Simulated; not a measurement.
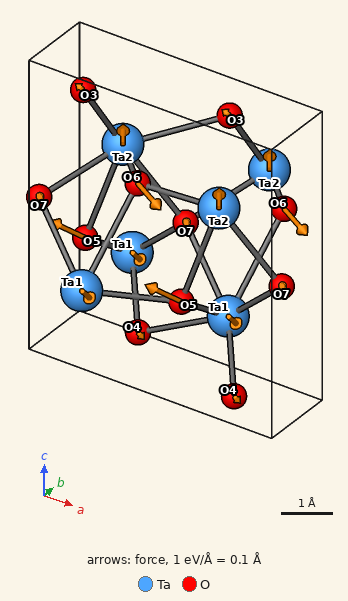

Starting geometry of a crystal of Ta₂O₅ (set up in C2) with the computed forces as orange arrows. A ball-and-stick model of the conventional cell (2 times the calculation's cell), seen slightly off an axis. Lengths and directions refer to the drawn axes.

The start goes back to a measured structure.

The calculation used DFT, PAW plane waves, PBEsol.

The input:
```yaml
crystal:
  lattice:
    - [2.6126, 2.34955, 0.0]
    - [2.6126, -2.34955, 0.0]
    - [1.82822, 0.0, -5.56057]
  atoms:
    - { symbol: Ta, position: [0.2172, 0.2172, 0.7304] }
    - { symbol: Ta, position: [0.7828, 0.7828, 0.2696] }
    - { symbol: O, position: [0.353, 0.025, 0.066] }
    - { symbol: O, position: [0.975, 0.647, 0.934] }
    - { symbol: O, position: [0.771, 0.409, 0.677] }
    - { symbol: O, position: [0.591, 0.229, 0.323] }
    - { symbol: O, position: [0.201, 0.799, 0.5] }
  symmetry: { tolerance: 0.0003 }
kpoints:
  mp_grid: { grid: [5, 5, 3], shift: [0, 0, 0] }
magnetization:
  spin_polarized: false
scf:
  occupations: { method: fermi_dirac, width: 0.1448 }
  lower_state_search: "off"
hamiltonian:
  pseudopotentials: { kind: paw }
  xc: pbesol
basis:
  ecutwfc: 420
  fft_grid_basis: typed
relax:
  max_steps: 60
  cell: { p_target: 0.0 }
output:
  forces: true
  stress: true
  eigenvalues: true
  bader: true
  populations: true
  elf: true
  write_potential: true
  volumetric_format: npy
  dos:
    e_range: [-12, 8]
    de: 0.05
    projected: { site_lists: { O: [O], Ta: [Ta] } }
  write_density: true
checkpoint:
  read: saved_state
```

Command:
```bash
dft run input.yaml --threads 2 --pin off --max-ram 3584MiB --backend cpu --events-out ev --progress --plain --runs-dir out
```

Is this structure relaxed? If not, where do the atoms go?

It isn't relaxed: the largest force vector, on O atoms, is 9.78 eV/Å. The final displacements have little in common with the starting forces (cosine between the two patterns 0.25). The largest moves relative to the cell, 0.53 Å, are those of O3 and O4. O3 goes roughly along [0 −3 1]. Largest moves by element: O 0.53 Å, Ta 0.32 Å. The drawn cell changes as follows: a 5.225 → 5.921 Å (+13.3 %), b 4.699 → 5.073 Å (+8.0 %), c 5.853 → 5.748 Å (−1.8 %), β 108.2° → 117.4°; the volume changes by +12.3 %. Among the contacts that change: Ta1–O4 2.126 → 3.081 Å, Ta1–O6 2.434 → 2.066 Å, Ta1–O4 (another image) 2.222 → 1.983 Å, Ta1–O5 1.708 → 1.930 Å. Near contacts open: Ta1–O4 (2.13 → 3.08 Å), Ta2–O3 (2.13 → 3.08 Å). Bond angles that change, for instance: Ta1–O7–Ta1 105.9° → 122.0°, Ta1–O7–Ta2 129.8° → 118.7°, Ta1–O7–Ta2 105.9° → 96.7°. The space group stays C2 (No. 5). The energy falls by 499 meV per atom in 16 accepted moves (21 points after the start). Largest force component: 7.3 eV/Å at the start, 0.0045 eV/Å at the end. The pressure goes from 22.41 to 0.01 GPa. The line search rejected the trial steps at points 6, 16 of the run, counted from 0. The SCF was repeated 3 times at an unchanged geometry on a basis and grid sized afresh for the cell, which shifted the energy by 20.2 meV per atom at most. Cost: 2.1 min on 2 threads of Arm Neoverse V1 (shared host), peak memory 0.36 GiB.
